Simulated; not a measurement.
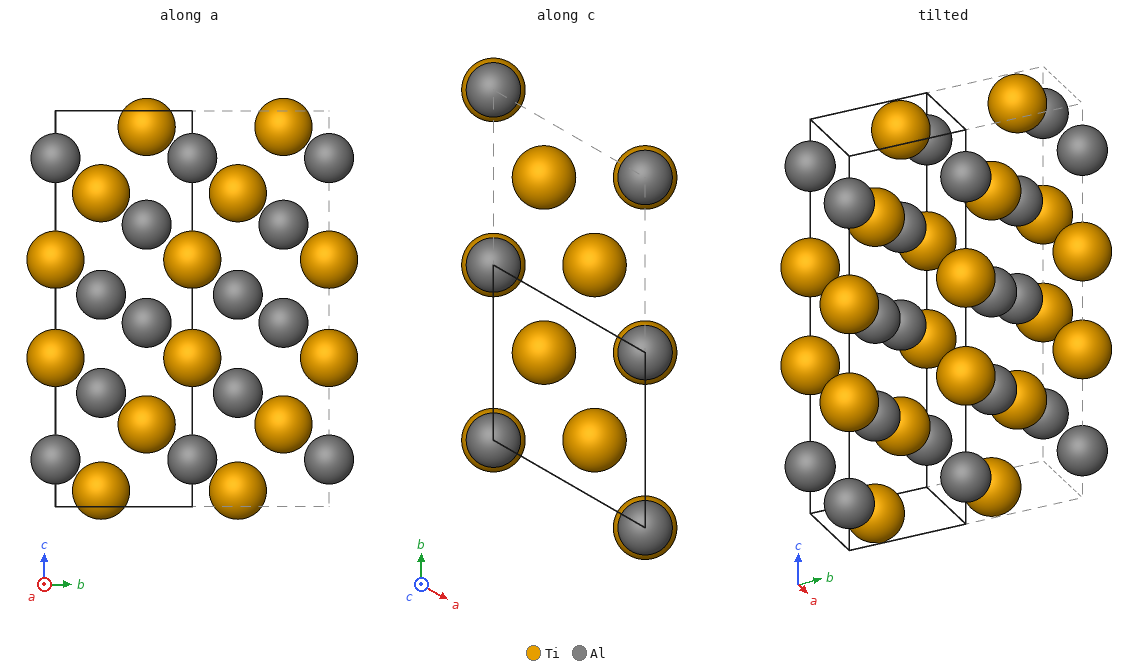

The crystal in a spheres-only representation, seen along the a axis, along the c axis and slightly off an axis. The picture spans 1×2×1 cells, one conventional unit cell being drawn with solid lines. Cell: a = 4.506 Å, b = 4.506 Å, c = 11.290 Å, α = 90.00°, β = 90.00°, γ = 120.00°.

Summary of the structure:

- Chemical formula TiAl.
- The symmetry is that of P-3m1 (No. 164), on a primitive hexagonal lattice.
- The cell has 12 atoms, namely 6 Ti, 6 Al.
- Ti takes three kinds of site: 2c with seven Al and one Ti in a cubic arrangement (about 2.8 to 2.9 Å to Al, 2.8 Å to Ti); 2d with seven Al and one Ti in a cubic arrangement (about 2.8 to 2.9 Å to Al, 2.8 Å to Ti); 2d with four Al and four Ti in a cubic arrangement (about 2.8 Å to Al, 2.8 Å to Ti). Al takes three kinds of site: 2d with four Ti and four Al in a distorted cubic arrangement (about 2.8 to 2.9 Å to Ti, 2.7 to 2.8 Å to Al); 2d with seven Ti and one Al in a cubic arrangement (about 2.8 Å to Ti, 2.8 Å to Al); 2c with seven Ti and one Al in a distorted cubic arrangement (about 2.7 to 2.9 Å to Ti, 2.7 Å to Al). Some metal-metal contacts may not be counted.

The structure comes from a structure based on an entry of the Crystallography Open Database. It was relaxed with DFT PBE, scalar-relativistic, plane waves, PAW under a constraint or pressure on the cell, so some stress remains.

Time and hardware: the PBE cell relaxation behind this (12 atoms in its input) took 74 s on 2 threads of Intel Xeon Platinum 8488C (Sapphire Rapids), with a peak memory of 0.85 GiB. Command: `dft run input.yaml --threads 2 --pin off --max-ram 5120MiB --backend cpu --events-out ev --progress --plain --runs-dir out`. The host was shared with other jobs. The program was a development build.
